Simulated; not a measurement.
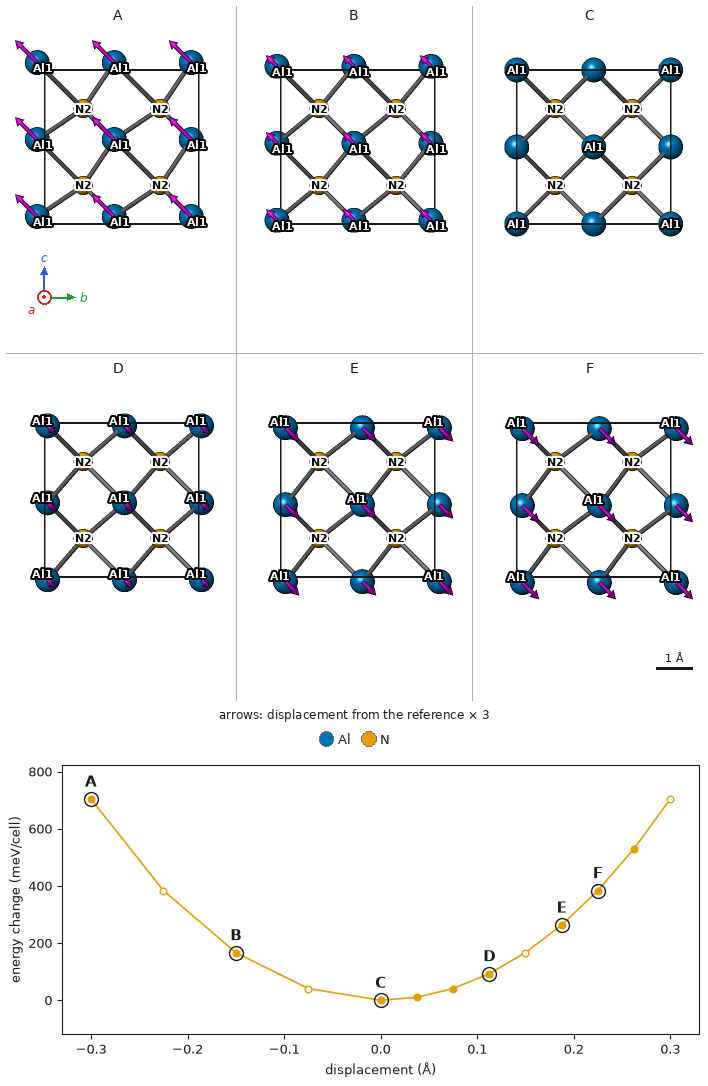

A scan of solid AlN (F-43m): the whole Al sublattice is shifted rigidly, towards the nearest copy of atom 1 (Al) at 3.089 Å, all else fixed. The lettered frames are marked on the plot. Hollow markers are points alike by symmetry, not computed again. Style: ball-and-stick. Shown: the conventional cell (4 times the calculation's cell), along the a axis. Purple arrows: displacements from the reference. Lengths and directions refer to the drawn axes.

Theory: DFT PBEsol, scalar-relativistic, plane waves, PAW. (plane-wave cutoff 420 eV; k-point mesh 10 × 10 × 10; occupations gaussian; smearing width 0.05 eV; no spin polarisation). Energies (free energies at the smearing named) are counted from the cell as listed in its source, which wasn't relaxed.

Read off the main features of the energy profile.

Answer. The lowest computed point lies at the displacement 0.00 Å (0 meV/cell). The end points stand at 704 meV/cell (−0.30 Å) and 704 meV/cell (0.30 Å). The curvature at zero is about 15 eV/Å² per cell. The well is symmetric. At the highest point the shortest interatomic distance is 1.66 Å, against 1.89 Å in the reference. The distortion takes the space group from F-43m to Cm.

The computed points:

| displacement (Å) | energy change (meV/cell) |
| --- | --- |
| −0.3000 | 704 |
| −0.2250 | 384 |
| −0.1500 | 167 |
| −0.0750 | 41 |
| 0.0000 | 0 |
| 0.0375 | 10 |
| 0.0750 | 41 |
| 0.1125 | 93 |
| 0.1500 | 167 |
| 0.1875 | 263 |
| 0.2250 | 384 |
| 0.2625 | 530 |
| 0.3000 | 704 |

Points that are alike by symmetry were computed once.

Time and hardware: 9 of the runs behind this (PBEsol single point; inputs of 2 atoms) took 1.9 to 9.2 s of wall time each (median 5.3 s), on one thread of Intel Xeon at 2.7 GHz. Launch command: `dft run input.yaml --threads 1 --pin off --max-ram 2560MiB --backend cpu --events-out ev --progress --plain --runs-dir out`. The hosts were shared, and the program was a development build.
